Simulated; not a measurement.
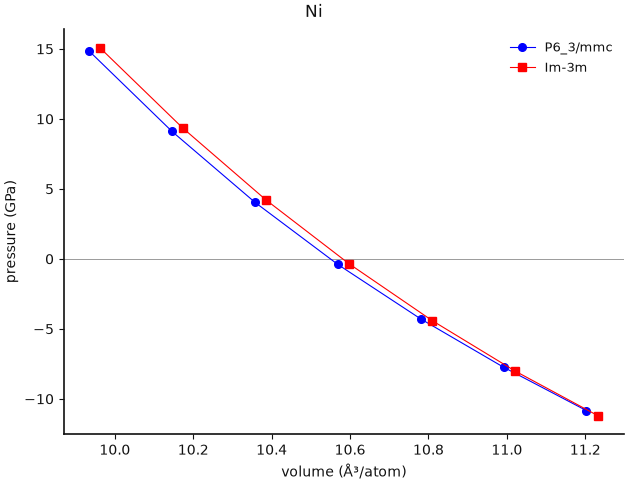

Plotted: pressure against volume, with one curve for each structure, for Ni.

Method: all-electron LAPW DFT, collinear spins; energies at scaled volumes of the given cell, shape and fractions fixed, counted from the fit's minimum, third-order Birch-Murnaghan fit. Level: r2SCAN, collinear spin.

- occupations: Fermi–Dirac
- smearing width: 0.05 eV
- potentials: all electron LAPW, scalar relativistic

Settings that differ: P6_3/mmc: k mesh 12×12×7; Im-3m: k mesh 13×13×13.

Give the values behind the plot as a table.

P6_3/mmc:
| volume (Å³/atom) | pressure (GPa) |
| --- | --- |
| 9.93 | 14.84 |
| 10.15 | 9.10 |
| 10.36 | 4.04 |
| 10.57 | −0.40 |
| 10.78 | −4.29 |
| 10.99 | −7.74 |
| 11.20 | −10.84 |

Im-3m:
| volume (Å³/atom) | pressure (GPa) |
| --- | --- |
| 9.96 | 15.09 |
| 10.17 | 9.34 |
| 10.39 | 4.21 |
| 10.60 | −0.35 |
| 10.81 | −4.41 |
| 11.02 | −8.02 |
| 11.23 | −11.22 |

Limits of the calculation: the atomic fractions, and in a volume scan the shape, are frozen while scaling, which makes layered, chain and framework solids too stiff.

Timing: of two timed runs behind this (r2SCAN equation of state), the shorter took 1.7 min of wall time and the longer 9.3 min, on 2 threads of AMD EPYC 7R43 (Zen 3) or Arm Neoverse V2. The hosts were shared, so the times are rough. The program was a development build.
